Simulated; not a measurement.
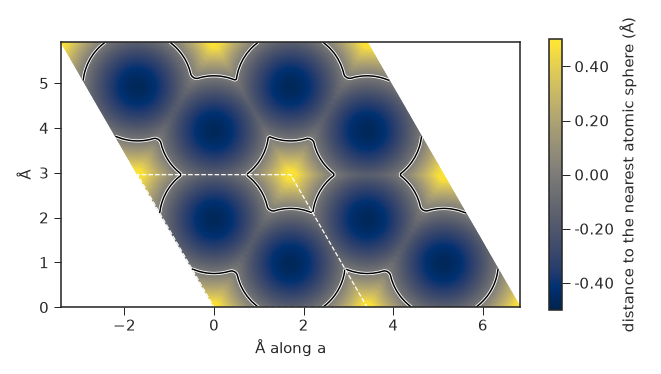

Map of the distance to the nearest atomic sphere in TaSe2 (P-3m1), computed on the section z = 0.500 (parallel to a and b; the dashed line is one cell). The black line marks the spheres' surfaces; positive values are empty space; unlabelled circles belong to atoms above or below the section.

Hard-sphere model; van der Waals radii (Alvarez): Ta 2.53 Å, Se 1.82 Å.

The cell is taken from the end point of a relaxation at fixed volume with the program, DFT PBE+D3(BJ), scalar-relativistic, plane waves, PAW.

```cif
data_structure
_symmetry_space_group_name_H-M 'P 1'
_symmetry_Int_Tables_number 1
_cell_length_a 3.4171
_cell_length_b 3.4171
_cell_length_c 6.0425
_cell_angle_alpha 90.000
_cell_angle_beta 90.000
_cell_angle_gamma 120.000
_cell_volume 61.10
loop_
_atom_site_label
_atom_site_type_symbol
_atom_site_fract_x
_atom_site_fract_y
_atom_site_fract_z
_atom_site_occupancy
Ta1 Ta 0.00000 0.00000 0.00000 1
Se1 Se 0.66667 0.33333 0.72322 1
Se2 Se 0.33333 0.66667 0.27678 1
```

Where is the largest hole in this section, and how large is it?

At 0.000, 0.000, 0.500 (fractional), where the distance reaches 0.49 Å; it is enclosed by 6 Se + 2 Ta. It is the largest hole of the crystal.

How much of the crystal lies outside the spheres?

About 4 % of the cell's volume, and 22 % of this section's area.

What can pass through?

The largest sphere that fits anywhere has a diameter of 0.98 Å; the largest that can travel through the crystal, about 0.2 Å.

The PBE+D3(BJ) fixed-volume relaxation behind this (3 atoms in its input) took 90 s of wall time on one thread of Arm Neoverse V1. Command: `dft run input.yaml --threads 1 --pin off --max-ram 2560MiB --backend cpu --events-out ev --progress --plain --runs-dir out`. The host was shared with other jobs. The program was a development build.
